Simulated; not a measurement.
## MgO: an electron-density study

Space group P6_3/mmc. This isn't the usual form at ambient conditions. The cell comes from a database of computed structures, not from a measurement.

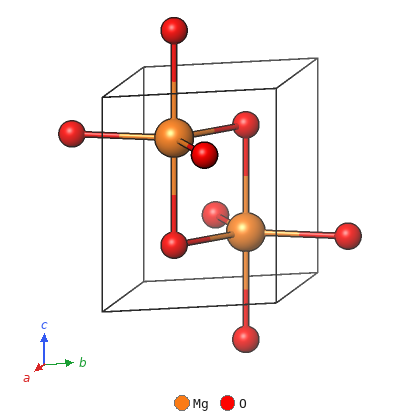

The conventional cell.

Input file:

```
crystal:
  lattice:
    - [3.4863778627, 0.0, 0.0]
    - [-1.7431889314, 3.0192917963, 0.0]
    - [0.0, 0.0, 4.17804122]
  atoms:
    - { symbol: Mg, position: [0.66666667, 0.33333333, 0.75] }
    - { symbol: Mg, position: [0.33333333, 0.66666667, 0.25] }
    - { symbol: O, position: [0.66666667, 0.33333333, 0.25] }
    - { symbol: O, position: [0.33333333, 0.66666667, 0.75] }
basis:
  ecutwfc: 500
  fft_grid_basis: typed
kpoints:
  mp_grid: { grid: [9, 9, 8] }
hamiltonian:
  xc: r2scan
scf:
  occupations: { method: gaussian, width: 0.05 }
output:
  forces: true
  stress: true
  eigenvalues: true
  bader: true
  write_density: true
  volumetric_format: npy
  elf: true
```

Launched as:

```sh
dft run input.yaml --threads 1 --pin off --max-ram 2560MiB --backend cpu --events-out ev --progress --plain --runs-dir out
```

The picture shows the conventional cell (a = 3.49 Å, b = 3.49 Å, c = 4.18 Å, α = 90.00°, β = 90.00°, γ = 120.00°).

These are results of an electronic-structure code, DFT r2SCAN, scalar-relativistic, plane waves, PAW, not measurements.

Core electrons are frozen (PAW), so the maps are meaningful between the atoms, not at the nuclei.

Part 1: Bonding charge

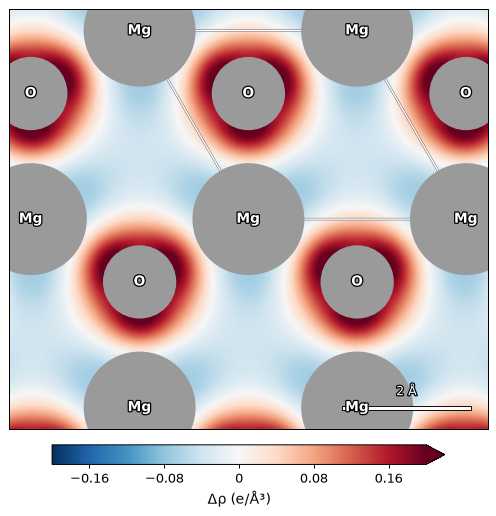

Density of the crystal less the sum of free-atom densities: a map on the (001) plane of the conventional cell, with grey discs over the atomic cores. Cores are masked to 0.9 Å (Mg) and 0.6 Å (O).

> Where does charge go when the atoms form this crystal?

Mg–O (2.01 Å): Δρ is +0.06 e/Å³ at the midpoint (close to a masked core, so read it with care).
- Mg–Mg (2.90 Å): Δρ is −0.03 e/Å³ at the midpoint (this contact isn't in the plane drawn).
- Over the whole cell, outside the masked cores, the largest gain lies at the edge of the masked core of O, and the largest loss lies at the edge of the masked core of Mg.
- In all about 0.29 e an atom is rearranged against the free atoms.
- Bader charges: Mg +1.74 and O −1.74 e.

Part 2: Change of volume

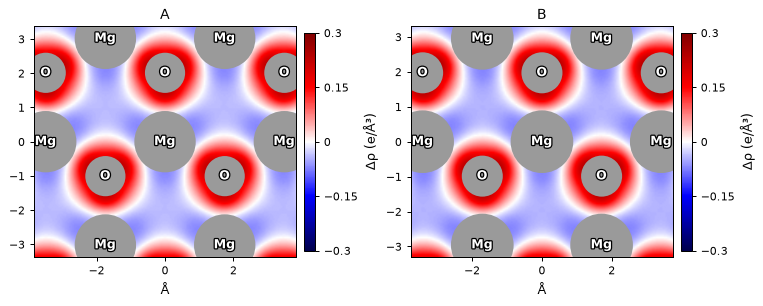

MgO: deformation density on the (001) plane of the conventional cell at two volumes, with the same fractional coordinates and one colour scale. Grey discs cover the cores. Panel B has 94 % of the volume of panel A.

> How do bonds, bonding charge and pressure respond to this change of volume?

The pressure is 0.1 GPa in A and 9.8 GPa in B.
- Bader charges in A: Mg +1.74 and O −1.74 e; in B: Mg +1.73 and O −1.73 e.
- The rearranged charge is 0.29 e an atom in A and 0.29 e in B.

Part 3: Another level of theory

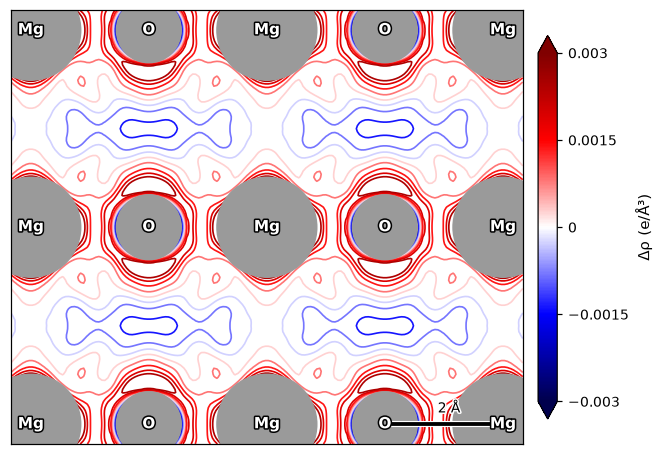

MgO: difference of two self-consistent densities at the same geometry, ρ(HSE06) − ρ(r2SCAN), on the (11̄0) plane of the conventional cell. Grey discs cover the cores, where the PAW densities can't be compared. Cores are masked to 0.9 Å (Mg) and 0.6 Å (O).

Both runs: unnamed code, scalar-relativistic, plane waves and PAW, cutoffs of 420 and 500 eV, same k-points and PAW files (made with PBE).

> What differs between the two levels of theory?

Against r2SCAN, and outside the masked cores, the largest gain, 0.005 e/Å³, lies 0.7 Å from an oxygen nucleus and 1.3 Å from a magnesium one, and the largest loss, 0.002 e/Å³, lies 1.4 Å from an oxygen nucleus and 1.8 Å from a magnesium one.
- Bader charges are Mg +1.74 and O −1.74 e with r2SCAN and Mg +1.73 and O −1.73 e with HSE06.
- At this volume the pressure is 0 GPa with r2SCAN and roughly 0 GPa with HSE06.
- The gap on the mesh is 4.10 eV with r2SCAN and 5.05 eV with HSE06.

Part 4: Doping

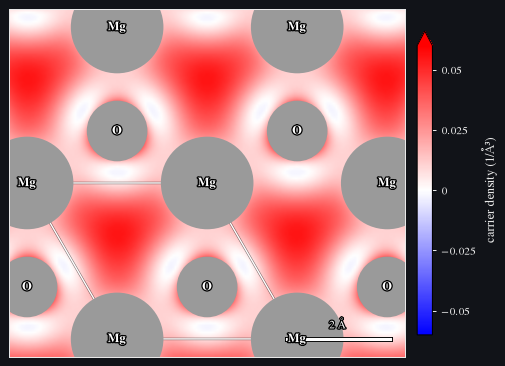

Where the extra electron sits when 0.5 electron is added to the 4-atom cell of the calculation (uniform compensating background, atoms fixed); the change of density for each carrier, counted positive where the carrier is: a map on the (001) plane of the conventional cell, with grey discs over the atomic cores. Cores are masked to 0.9 Å (Mg) and 0.6 Å (O).

> On which atoms does the carrier sit?

Summed over atomic cells sized by the Bader volumes, the added electron divides as O about 90 % and Mg about 10 %; the most favoured element is O, which fills 80 % of the volume.
Over the whole cell, outside the cores, it is densest 2.3 Å from a magnesium nucleus and 2.3 Å from an oxygen one.
The counter-flow of charge adds up to under 0.1 e for each carrier.
These are shares of the net change, screening included; the states that take the carrier can be more concentrated.
This is very heavy doping, far beyond the dilute limit.

Part 5: Putting it together

Charge passes from Mg (Pauling electronegativity 1.31) to O (3.44), the direction that the scale predicts; the Bader charges fall short of whole formal charges, as they usually do. The two pressures give a mean stiffness −ΔP/Δln V of about 156 GPa over this range, with the atoms held at their fractional positions.

Run times: 34 s (base cell), 34 s (scaled cell), 2.2 min (HSE06) and 32 s (electron), on 1 thread of Arm Neoverse V1, with other jobs on the host.
